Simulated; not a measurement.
**Run report: Ti₃O₇, geometry relaxation (part 3 of 3)**

The same run, continued: Ti₃O₇ (slab, 10 atoms in the cell); DFT PBEsol, scalar-relativistic, plane waves, PAW, spin-polarised; cutoff 420 eV, 9×6×1 k-mesh, Gaussian smearing of 0.05 eV, collinear spins. The structure derives from an entry of the Crystallography Open Database. The input holds or restrains some coordinates. It belongs to a series of runs on one base structure; here: O put at a hollow O-O site.

Geometry of the input (Å; fractional positions):
```
2.9390  0.0000  0.0000
0.0000  4.5912  0.0000
0.0000  0.0000  25.3870
O  0.5000  0.1956  0.3348
Ti 0.0000  0.0000  0.3702
O  0.5000  0.8044  0.4056
O  0.0000  0.3044  0.4252
Ti 0.5000  0.4890  0.4606
O  0.0000  0.7081  0.4950
O  0.5000  0.2315  0.5177
Ti 0.0000  -0.0249  0.5489
O  0.5000  0.8688  0.5877
O  0.5000  0.3688  0.5641
```

```
WARN: The output density's exchange-correlation potential varies sharply where the density is thin. Do not read a vacuum level from v_tot or v_xc, or from such a field of the output density. On a cell that repeats whose density bears no net charge and no dipole along the vacuum's axis use v_es (v_loc + v_h of the components); under efield.dipole_correction with no amplitude use v_es + v_field, which holds any external_charges[].barrier, or the levels of the report's work_function block, which leave it out; under a non-zero efield.amplitude the vacuum is tilted and has no level; on a cell that repeats and bears such a dipole with no correction it is tilted too, and efield.dipole_correction with no amplitude gives each side of its ramp a level where efield: is served; in a cell that repeats whose density bears a net charge (total_charge, or a fill off its count) it is curved and has none; of a slab under crystal.periodic whose density bears no net charge use v_es, which has a level on each side, short of where the two are joined; of another it falls or rises all the way out and has none; of a slab beside external_charges read slab_vacuum_level instead, which it has where they leave it neutral. The grid or the basis barely resolves most such structure, and the values can differ between equally converged runs; as a rule a tighter scf.convergence.dr2_threshold does not remove it. Where the density itself ripples (under the LDA too) a higher basis.ecutwfc lessens it. The files hold the spikes' plane waves up to the density's cutoff. Files: v_tot_of_output_density and the like, and their columns of v_z.tsv (output.write_potential); v_xc_of_output_density and the like, and their columns of v_comp_z.tsv (output.write_potential_components). Measured: with its Gaussian average of σ = 0.25 Å subtracted twice, the exchange-correlation potential is over 0.1 eV at 196 of the grid points where the equally averaged density (valence and model cores) is under 1e-3 e/Å³, and 0.262 eV at the most among them, at an averaged density of 9.1e-4 e/Å³. The input density's (outcome.potential() and, of a run that writes arrays, v_tot and v_xc) is over 0.1 eV, so measured, at 363 points of its own thin density, 0.268 eV at the most. See output.write_potential in the manual, Limitations
SCF converged after 10 iterations
Stability not checked: this state was not tested for a lower state beside it, because the mixer in use, unlike msr1, does not test its closes by its own steps (another_mixer; see scf.mixing.algorithm and scf.lower_state_search)
Magnetization: 0.0000 μB (39.0000 up, 39.0000 down)
Absolute magnetization: 0.0000 μB (∫|ρ↑−ρ↓|, with the PAW one-centre terms)
Spin contamination: 0.0000 ħ² per cell (⟨S²⟩ above its minimum at these occupations)
Per-site moments (μB) at R_I (Å): [(-3.642879429005006e-8, 0.8011173834634974), (4.0515417889805596e-8, 0.8011173824952053), (-3.394187520114227e-8, 0.8011173824952053), (-7.21731379608513e-8, 0.8073053988972083), (4.901349462744407e-8, 0.787989754129561), (-3.190092999087485e-8, 0.787989754129561), (6.384145424512613e-10, 0.5921967754771001), (-2.2623082489760487e-7, 0.7562802784103492), (-1.1568448927136014e-7, 0.7562802784103492), (4.790386585190728e-7, 0.5921967754771001)]
Free energy (F): -11354.667547 eV
Harris-Foulkes:  -11354.667547 eV  (|F-HF|=5.28e-11)
Internal energy: -11354.667547 eV  (E = F + TS)
E sigma→0 (E₀):  -11354.667547 eV
Fermi energy:    -1.060828 eV
Dipole field:    D = -0.013848 V/Å  (p = -0.026216 e·Å, saw-weighted, corrected)
Work function:   Φ+ = 6.0159 eV   Φ− = 5.6644 eV
Levels:          The Fermi level and band energies are counted from a zero that moves with the ramp; work functions are not
--- Per-component energies (eV) ---
  E_band       = -1471.956568
  E_kinetic    = 2033.500840
  E_local      = -92930.205337  (includes V_loc(G=0)·N_el)
  E_nonlocal   = 352.109698
  E_hartree    = 45419.231497
  E_xc         = -799.825320
  E_vxc        = -1018.457795  (∫ρ·V_xc dr)
  E_paw        = -4124.659629  (= ΣΔE_a)
  E_vpaw       = -747.629230  (= ΣTr[D̂ρ^β])
  E_aug_tail   = 0.017202  (compensation charges beyond the density's cutoff)
  E_efield     = 0.000182  (sawtooth field / dipole correction)
  E_vefield    = 0.245778  (∫n·V_field dr)
  E_ewald      = 38694.498154
  E_core_change = 0.665168  (= ΣΔE_core)
  E_smearing   = -0.000000  (= −TS)
  E_closure    = 0.000000  (closes the sum)
  Σ components = -11354.667547   (vs F -11354.667547, Δ=0.00e0)
--- Forces (eV/Å), atoms counted from 1 ---
  atom   1  O      0.00000000    -2.33954996     1.02622491
  atom   2  Ti    -0.00000000     4.21625764    -0.52677740
  atom   3  O      0.00000000    -1.17384625     0.13621645
  atom   4  O     -0.00000000    -0.69882104    -0.63040257
  atom   5  Ti     0.00000000    -0.00528143    -0.00285590
  atom   6  O     -0.00000000     0.00025436    -0.00214392
  atom   7  O      0.00000000    -0.00426966     0.01322550
  atom   8  Ti     0.00000000     0.00076965    -0.01022965
  atom   9  O      0.00000000     0.00325076    -0.00052777
  atom  10  O      0.00000000     0.00123055    -0.00273829
  max |Σ_I F_I| component: 8.64e-6 eV/Å
--- Band table (eV; the first three rows and the last of 40) ---
  k-point 0 ↑: bands = ["-59.1809", "-59.0689", "-58.3204", "-35.6135", "-35.5363", "-35.5046", "-35.4064", "-35.3889", "-35.1869", "-34.8363", "-34.6458", "-34.5528", "-24.3536", "-20.3540", "-19.7138", "-18.9885", "-18.3958", "-18.0987", "-16.7321", "-8.6001", "-8.4791", "-7.7177", "-7.3425", "-7.0293", "-6.5153", "-6.4449", "-6.1725", "-5.2230", "-5.1208", "-4.6395", "-4.4782", "-4.1948", "-4.1654", "-3.7562", "-3.7028", "-3.3863", "-3.1338", "-2.4672", "-2.2835", "-0.4714", "0.0898", "0.1449", "0.2350", "0.3673", "1.0426", "1.1712", "1.5658", "1.5691", "1.8469", "2.3308"]
  k-point 1 ↑: bands = ["-59.1809", "-59.0689", "-58.3204", "-35.6151", "-35.5372", "-35.5042", "-35.4063", "-35.3881", "-35.1870", "-34.8368", "-34.6462", "-34.5528", "-24.3416", "-20.3120", "-19.7434", "-19.0186", "-18.3946", "-18.1041", "-16.7454", "-8.6075", "-8.3624", "-7.7481", "-7.3079", "-7.0411", "-6.5273", "-6.3268", "-6.1805", "-5.2102", "-5.1351", "-4.6117", "-4.4849", "-4.1972", "-4.1685", "-3.8533", "-3.7170", "-3.3772", "-3.2598", "-2.5179", "-2.3577", "-0.4726", "0.0841", "0.1071", "0.2577", "0.4619", "1.0729", "1.2395", "1.5071", "1.5875", "1.8387", "2.3040"]
  k-point 2 ↑: bands = ["-59.1807", "-59.0690", "-58.3203", "-35.6181", "-35.5394", "-35.5034", "-35.4060", "-35.3867", "-35.1871", "-34.8378", "-34.6470", "-34.5527", "-24.3175", "-20.2040", "-19.8284", "-19.0774", "-18.3919", "-18.1139", "-16.7732", "-8.5050", "-8.2790", "-7.7326", "-7.2758", "-7.0655", "-6.5490", "-6.1967", "-6.0382", "-5.2220", "-5.1193", "-4.5816", "-4.5461", "-4.4296", "-4.1199", "-3.8512", "-3.7075", "-3.4548", "-3.3788", "-2.6033", "-2.6015", "-0.4777", "0.0714", "0.0841", "0.2811", "0.6671", "1.1214", "1.2265", "1.5043", "1.6372", "1.8123", "2.2906"]
  k-point 19 ↓: bands = ["-59.1357", "-59.0255", "-58.2712", "-35.9016", "-35.6718", "-35.4924", "-35.4782", "-35.4676", "-35.2944", "-35.1350", "-34.6980", "-34.5925", "-24.0997", "-19.5917", "-19.5608", "-19.0887", "-18.0793", "-18.0218", "-16.6293", "-8.5584", "-8.1548", "-7.9280", "-7.2171", "-7.0849", "-6.3558", "-6.1433", "-5.9703", "-5.7795", "-5.2948", "-4.9639", "-4.6811", "-4.3367", "-3.9525", "-3.9275", "-3.6431", "-3.5372", "-3.3771", "-3.2430", "-2.7822", "-0.4052", "-0.2273", "0.4456", "0.5604", "0.7857", "0.9517", "1.1242", "1.2987", "1.6506", "2.1887", "2.4486"]
--- Relaxed structure (9 steps of the walk, 8 accepted, 0 SCFs on fresh bases) ---
  F+E_penalty+E_count = -11354.66754672 eV   max|allowed force component| = 1.323e-2 eV/Å
  atoms:
    - { symbol: O, position: [0.49999999999999994, 0.19556125589999998, 0.3348171917] }
    - { symbol: Ti, position: [0.0, 0.0, 0.3701845285] }
    - { symbol: O, position: [0.49999999999999994, 0.8044387441, 0.4055518651] }
    - { symbol: O, position: [0.0, 0.3044387441, 0.42524240539999997] }
    - { symbol: Ti, position: [0.49999999999999994, 0.5080657225849671, 0.46040343602631906] }
    - { symbol: O, position: [3.717837106280847e-18, 0.667535263508805, 0.49887053804125653] }
    - { symbol: O, position: [0.49999999999999994, 0.14802284081438388, 0.5105924636925636] }
    - { symbol: Ti, position: [1.1456601171353625e-17, -0.0500374710007206, 0.5608560458559186] }
    - { symbol: O, position: [0.49999999999999994, 0.791031116272334, 0.5930864784980756] }
    - { symbol: O, position: [0.49999999999999994, 0.2796375460520837, 0.5618888071664639] }
--- Löwdin populations: 10 sites ---
  site symbol       q [e]    m [muB]
     0      O      6.6131    -0.0000
     1     Ti     10.6493     0.0000
     2      O      6.6623    -0.0000
     3      O      6.6106    -0.0000
     4     Ti     10.6722     0.0000
     5      O      6.6090    -0.0000
     6      O      6.3487     0.0000
     7     Ti     10.7168    -0.0000
     8      O      6.5222    -0.0000
     9      O      6.3009     0.0000
  spilling = 0.003782 (of n_electrons = 78.000000)
```

**File populations.tsv**
```
# site	symbol	l	j	q_up	q_dn
# orbitals = lowdin
# n_electrons = 78.000000
# spilling = 0.003782
0	O	0_2S	-	0.914236	0.914236
0	O	1_2P	-	2.392300	2.392300
1	Ti	0_3S	-	0.971784	0.971784
1	Ti	0_4S	-	0.198196	0.198196
1	Ti	1_3P	-	2.993983	2.993983
1	Ti	2_3D	-	1.160697	1.160697
2	O	0_2S	-	0.876038	0.876038
2	O	1_2P	-	2.455128	2.455128
3	O	0_2S	-	0.875304	0.875304
3	O	1_2P	-	2.430006	2.430006
4	Ti	0_3S	-	0.965201	0.965201
4	Ti	0_4S	-	0.225313	0.225313
4	Ti	1_3P	-	2.993992	2.993992
4	Ti	2_3D	-	1.151581	1.151581
5	O	0_2S	-	0.874298	0.874298
5	O	1_2P	-	2.430191	2.430191
6	O	0_2S	-	0.885944	0.885944
6	O	1_2P	-	2.288385	2.288385
7	Ti	0_3S	-	0.970939	0.970939
7	Ti	0_4S	-	0.203560	0.203560
7	Ti	1_3P	-	2.993237	2.993237
7	Ti	2_3D	-	1.190672	1.190673
8	O	0_2S	-	0.892220	0.892220
8	O	1_2P	-	2.368858	2.368858
9	O	0_2S	-	0.912965	0.912965
9	O	1_2P	-	2.237466	2.237466
```

**Trajectory as extended XYZ (Å, eV, eV/Å), 9 frames, from step=1 to step=9**
```
10
Lattice="2.9390 0.0000 0.0000 0.0000 4.5912 0.0000 0.0000 0.0000 25.3870" Properties=species:S:1:pos:R:3:forces:R:3 step=1 energy=-11353.22934
O     1.4695    0.8979    8.5000    0.0000  -2.1749   0.9981
Ti    0.0000    0.0000    9.3979    0.0000   3.3996  -0.6860
O     1.4695    3.6934   10.2957    0.0000  -0.9168  -0.2012
O     0.0000    1.3978   10.7956    0.0000  -0.6919  -0.0823
Ti    1.4695    2.2452   11.6936    0.0000   2.1548  -1.5891
O     0.0000    3.2509   12.5664    0.0000  -0.7927  -1.0370
O     1.4695    1.0631   13.1417    0.0000  -1.6971  -3.3736
Ti    0.0000   -0.1142   13.9352    0.0000   0.1025   4.3914
O     1.4695    3.9888   14.9208    0.0000  -0.2096  -0.6998
O     1.4695    1.6932   14.3208    0.0000   0.8261   2.2795
10
Lattice="2.9390 0.0000 0.0000 0.0000 4.5912 0.0000 0.0000 0.0000 25.3870" Properties=species:S:1:pos:R:3:forces:R:3 step=2 energy=-11353.96473
O     1.4695    0.8979    8.5000    0.0000  -2.2062   0.9993
Ti    0.0000    0.0000    9.3979    0.0000   3.5433  -0.6188
O     1.4695    3.6934   10.2957    0.0000  -1.0196  -0.1481
O     0.0000    1.3978   10.7956    0.0000  -0.5741  -0.1548
Ti    1.4695    2.2591   11.6901    0.0000   1.5838  -0.3742
O     0.0000    3.2275   12.6098    0.0000  -0.9417  -0.9453
O     1.4695    0.9474   13.1079    0.0000  -1.3531  -2.0937
Ti    0.0000   -0.2138   14.0975    0.0000   1.2780   2.5674
O     1.4695    3.8244   15.0236    0.0000  -0.0147  -0.4263
O     1.4695    1.5627   14.3376    0.0000  -0.2967   1.1932
10
Lattice="2.9390 0.0000 0.0000 0.0000 4.5912 0.0000 0.0000 0.0000 25.3870" Properties=species:S:1:pos:R:3:forces:R:3 step=3 energy=-11354.52604
O     1.4695    0.8979    8.5000    0.0000  -2.2911   1.0075
Ti    0.0000    0.0000    9.3979    0.0000   3.9752  -0.5336
O     1.4695    3.6934   10.2957    0.0000  -1.0623  -0.1595
O     0.0000    1.3978   10.7956    0.0000  -0.4186  -0.3497
Ti    1.4695    2.3138   11.6802    0.0000   0.9155   0.5372
O     0.0000    3.2058   12.6536    0.0000  -1.1195  -0.5797
O     1.4695    0.7911   12.9850    0.0000  -0.3451   0.3141
Ti    0.0000   -0.2275   14.2607    0.0000   1.2078  -0.4549
O     1.4695    3.7195   15.0979    0.0000  -0.4928   0.3045
O     1.4695    1.3679   14.3002    0.0000  -0.3692  -0.0856
10
Lattice="2.9390 0.0000 0.0000 0.0000 4.5912 0.0000 0.0000 0.0000 25.3870" Properties=species:S:1:pos:R:3:forces:R:3 step=4 energy=-11354.50670 accepted=F
O     1.4695    0.8979    8.5000    0.0000  -2.3262   1.0360
Ti    0.0000    0.0000    9.3979    0.0000   4.1236  -0.5619
O     1.4695    3.6934   10.2957    0.0000  -1.2588   0.2359
O     0.0000    1.3978   10.7956    0.0000  -1.0423  -0.9769
Ti    1.4695    2.3086   11.6886    0.0000   0.1323  -0.7219
O     0.0000    3.0147   12.6171    0.0000   0.5870   0.8860
O     1.4695    0.6080   12.9047    0.0000   0.2563   0.2287
Ti    0.0000   -0.1977   14.1814    0.0000  -2.1066   1.2268
O     1.4695    3.5830   15.0566    0.0000   0.9175  -1.0717
O     1.4695    1.2213   14.2195    0.0000   0.7172  -0.2808
10
Lattice="2.9390 0.0000 0.0000 0.0000 4.5912 0.0000 0.0000 0.0000 25.3870" Properties=species:S:1:pos:R:3:forces:R:3 step=5 energy=-11354.65586
O     1.4695    0.8979    8.5000    0.0000  -2.3307   1.0208
Ti    0.0000    0.0000    9.3979    0.0000   4.1733  -0.5242
O     1.4695    3.6934   10.2957    0.0000  -1.1442   0.0748
O     0.0000    1.3978   10.7956    0.0000  -0.5604  -0.4590
Ti    1.4695    2.3346   11.6925    0.0000   0.2819   0.0000
O     0.0000    3.1092   12.6658    0.0000  -0.1957  -0.1376
O     1.4695    0.7333   12.9736    0.0000  -0.1862   0.2076
Ti    0.0000   -0.1994   14.2460    0.0000   0.0766   0.0526
O     1.4695    3.6809   15.0814    0.0000  -0.0435  -0.1010
O     1.4695    1.3261   14.2852    0.0000  -0.0709  -0.1341
10
Lattice="2.9390 0.0000 0.0000 0.0000 4.5912 0.0000 0.0000 0.0000 25.3870" Properties=species:S:1:pos:R:3:forces:R:3 step=6 energy=-11354.66096
O     1.4695    0.8979    8.5000    0.0000  -2.3484   1.0258
Ti    0.0000    0.0000    9.3979    0.0000   4.2614  -0.5218
O     1.4695    3.6934   10.2957    0.0000  -1.1551   0.0931
O     0.0000    1.3978   10.7956    0.0000  -0.6580  -0.6741
Ti    1.4695    2.3386   11.6848    0.0000  -0.0461   0.0632
O     0.0000    3.0753   12.6618    0.0000   0.0020   0.0249
O     1.4695    0.6742   12.9402    0.0000  -0.0248   0.0311
Ti    0.0000   -0.2089   14.2376    0.0000   0.0945  -0.1424
O     1.4695    3.6777   15.0776    0.0000  -0.0295  -0.0782
O     1.4695    1.3196   14.2203    0.0000  -0.0960   0.1784
10
Lattice="2.9390 0.0000 0.0000 0.0000 4.5912 0.0000 0.0000 0.0000 25.3870" Properties=species:S:1:pos:R:3:forces:R:3 step=7 energy=-11354.66710
O     1.4695    0.8979    8.5000    0.0000  -2.3412   1.0266
Ti    0.0000    0.0000    9.3979    0.0000   4.2208  -0.5263
O     1.4695    3.6934   10.2957    0.0000  -1.1762   0.1301
O     0.0000    1.3978   10.7956    0.0000  -0.6862  -0.6184
Ti    1.4695    2.3340   11.6888    0.0000  -0.0194  -0.0267
O     0.0000    3.0721   12.6599    0.0000  -0.0545  -0.0045
O     1.4695    0.6769   12.9614    0.0000   0.0642   0.0120
Ti    0.0000   -0.2271   14.2337    0.0000  -0.0185   0.0206
O     1.4695    3.6305   15.0477    0.0000   0.0004   0.0273
O     1.4695    1.2848   14.2636    0.0000   0.0106  -0.0407
10
Lattice="2.9390 0.0000 0.0000 0.0000 4.5912 0.0000 0.0000 0.0000 25.3870" Properties=species:S:1:pos:R:3:forces:R:3 step=8 energy=-11354.66748
O     1.4695    0.8979    8.5000    0.0000  -2.3378   1.0261
Ti    0.0000    0.0000    9.3979    0.0000   4.2071  -0.5281
O     1.4695    3.6934   10.2957    0.0000  -1.1742   0.1340
O     0.0000    1.3978   10.7956    0.0000  -0.7084  -0.6344
Ti    1.4695    2.3313   11.6880    0.0000   0.0185  -0.0020
O     0.0000    3.0650   12.6635    0.0000   0.0135   0.0051
O     1.4695    0.6813   12.9640    0.0000  -0.0032   0.0061
Ti    0.0000   -0.2284   14.2368    0.0000   0.0141   0.0147
O     1.4695    3.6338   15.0553    0.0000   0.0046  -0.0023
O     1.4695    1.2881   14.2657    0.0000  -0.0343  -0.0192
10
Lattice="2.9390 0.0000 0.0000 0.0000 4.5912 0.0000 0.0000 0.0000 25.3870" Properties=species:S:1:pos:R:3:forces:R:3 step=9 energy=-11354.66755
O     1.4695    0.8979    8.5000    0.0000  -2.3396   1.0262
Ti    0.0000    0.0000    9.3979    0.0000   4.2163  -0.5268
O     1.4695    3.6934   10.2957    0.0000  -1.1738   0.1362
O     0.0000    1.3978   10.7956    0.0000  -0.6988  -0.6304
Ti    1.4695    2.3327   11.6883    0.0000  -0.0053  -0.0029
O     0.0000    3.0648   12.6648    0.0000   0.0003  -0.0021
O     1.4695    0.6796   12.9624    0.0000  -0.0043   0.0132
Ti    0.0000   -0.2297   14.2384    0.0000   0.0008  -0.0102
O     1.4695    3.6318   15.0567    0.0000   0.0033  -0.0005
O     1.4695    1.2839   14.2647    0.0000   0.0012  -0.0027
```

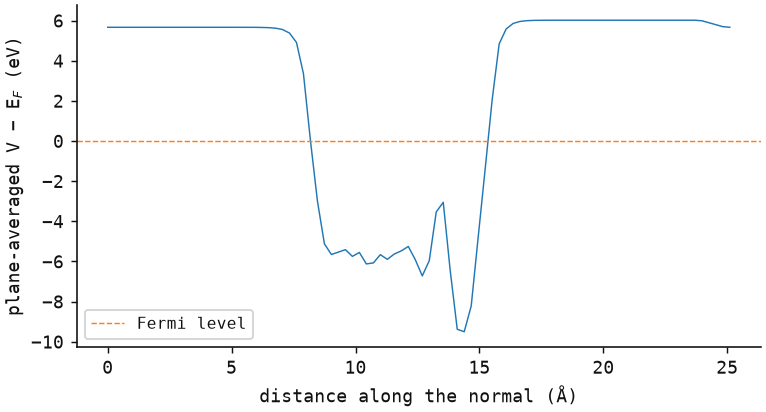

Plane average of the electrostatic potential energy of an electron across the cell, from the Fermi level. The vacuum level lies 6.02 eV above the Fermi level on the upper side and 5.66 eV on the lower.

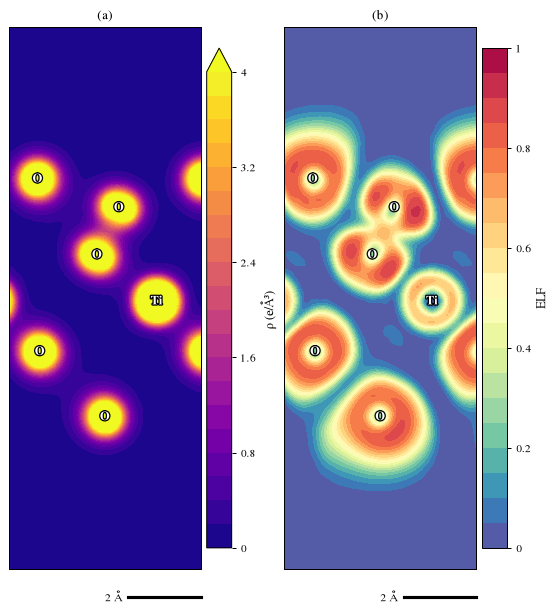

(a) valence pseudo-density; (b) ELF on the (100) plane of the calculation cell, a cut from vacuum to vacuum. O–O (1.44 Å): the density is about 2 e/Å³ at the midpoint; the ELF peaks at about 0.70 between the atoms. Ti–O (2.09 Å): ρ at the midpoint is about 0.52 e/Å³; the ELF is about 0.20 at the midpoint. The density dies away to nearly zero in the vacuum. The strong features right at Ti lie inside the PAW spheres (semicore, d or f shells) and say nothing about bonding. The plotted fields are those of the smooth pseudo-waves, so they aren't physical inside the PAW spheres.

**Summary**

```tsv
quantity	value
outcome	converged under the restraints of the input
electrons treated	78
free energy	−11354.6675 eV
vacuum level above the Fermi level, top face	6.02 eV
vacuum level above the Fermi level, bottom face	5.66 eV
Fermi energy	−1.061 eV
gap on the k-point mesh	1.04 eV
net moment of the cell	0.00 μB
integrated absolute moment	0.00 μB
final volume	342.56 Å³
vacuum level above the Fermi level (upper face)	6.02 eV
largest force (length of the vector) at the end, held atoms and coordinates included	4.249 eV/Å
hardware	2 threads of AMD EPYC (Zen 5), 32 GiB of memory available, shared host
wall time	3.5 min (CPU time 6.8 min)
peak memory	0.96 GiB
```

**Notes**

The program warns: starting moments were lost or changed; the exchange-correlation potential is rough where the density is thin.
